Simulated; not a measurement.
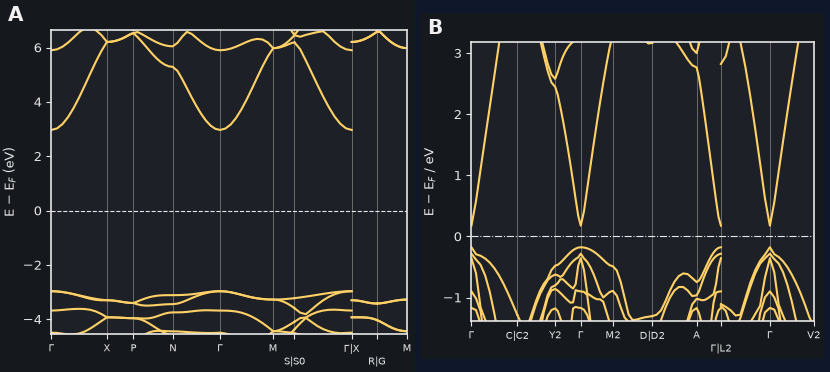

Two computed band structures (energies from the Fermi level, put mid-gap where there is a gap).

Question: Match each plot to its system.
1. SiO$_{2}$, space group I-42d, 6 atoms in the cell; PBE, the program
2. InGaN$_{2}$, space group Cm (No. 8), 8 atoms in the cell; PBE, the program

Answer: A is 1 (SiO$_{2}$: gap 5.9 eV, path Γ–X–P–N–Γ–M–S|S0–Γ|X–R|G–M); B is 2 (InGaN$_{2}$: gap 0.4 eV, path Γ–C|C2–Y2–Γ–M2–D|D2–A–Γ|L2–Γ–V2).

Timing: of two timed runs behind this (PBE band structure), the shorter needed 5.5 s of wall time and the longer 15 s, on 4 threads of Arm Neoverse V1 or Arm Neoverse V2. Shared hosts; development build.
